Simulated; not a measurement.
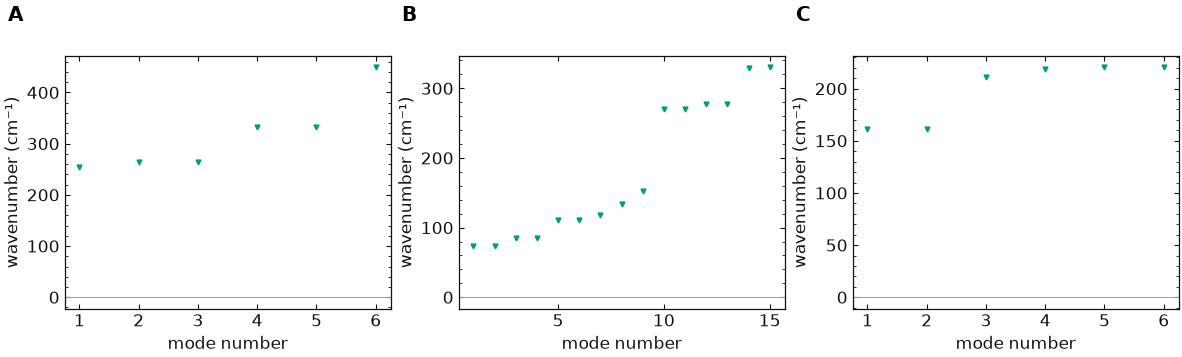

Each panel shows the zone-centre optical phonon frequencies (the three acoustic modes are left out) for one of these solids: Al₂Ru, I4/mmm (No. 139), 13.4 Å³/atom; Hf₂S, P6_3/mmc (No. 194), 18.4 Å³/atom; PtSe₂, P-3m1 (No. 164), 18.9 Å³/atom.

Calculation: harmonic phonon frequencies at the zone centre with atoms at rest in the given cell, without the long-range term of polar modes, the three translations left out, imaginary frequencies are negative; plane waves with PAW datasets, Γ-centred k mesh. Level: LDA, no spin polarisation.

Question: Match the panels to the solids.

Answer: A is Al₂Ru (modes from 254.2 to 449.4 cm⁻¹); B is Hf₂S (modes from 73.3 to 330.4 cm⁻¹); C is PtSe₂ (modes from 160.9 to 220.6 cm⁻¹).

For Al₂Ru, limits of the calculation: metal sensitive to the k mesh.

For Hf₂S, limits of the calculation: metal sensitive to the k mesh.

For PtSe₂, limits of the calculation: metal sensitive to the k mesh.

Timing: 3 timed runs behind this (LDA phonon) took 87 s to 6.4 min of wall time each, on 1 to 2 threads of various AMD EPYC and Intel Xeon processors. The hosts were shared, so the times are rough. The program was a development build.
